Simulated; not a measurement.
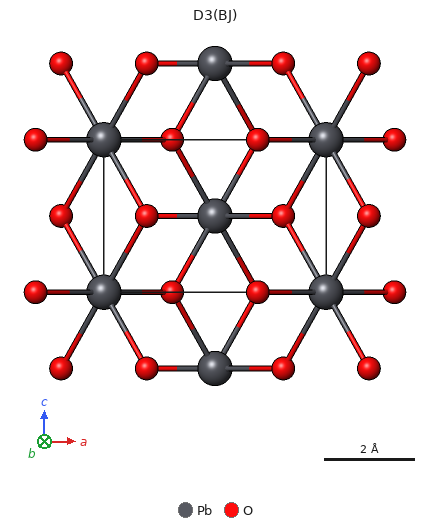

A crystal of PbO₂ (set up in P4_2/mnm), relaxed (cell and atoms) with several dispersion corrections. The picture shows the result with D3(BJ). The picture is a ball-and-stick view of the cell of the calculation, seen along the b axis.

Computed with an electronic-structure code: PBEsol, built-in PAW. (plane-wave cutoff 420 eV; k-point mesh 6 × 6 × 8; occupations fermi-dirac; smearing width 0.05 eV; no spin polarisation; cell and atoms relaxed; force threshold 0.01 eV/Å)

| dispersion correction | volume (Å³/atom) | a (Å) | c (Å) |
| --- | --- | --- | --- |
| none | ? | ? | ? |
| D3(BJ) | 13.959 | 4.960 | 3.404 |
| D4 | 14.026 | 4.970 | 3.407 |
| D3(BJ)-ATM | 13.989 | 4.965 | 3.405 |

Fill in the missing row.

With none the volume is the largest of the series, above D4 (14.026). The calculation gives 14.201 Å³/atom (a = 4.998 Å, c = 3.411 Å). In order of volume: D3(BJ) < D3(BJ)-ATM < D4 < none; the spread is 1.7 %.

Each member starts from this one structure; whether another phase lies lower wasn't checked.

Cost: 4 timed runs behind this (inputs of 6 atoms) needed 53 to 69 s of wall time each, on 2 threads of Intel Xeon at 2.5 GHz (Skylake/Cascade Lake). Among them: PBEsol cell relaxation, 53 s; PBEsol+D4 cell relaxation, 67 s. Each time covers all that its run computed. The hosts were shared, so the times are rough. The program was a development build.
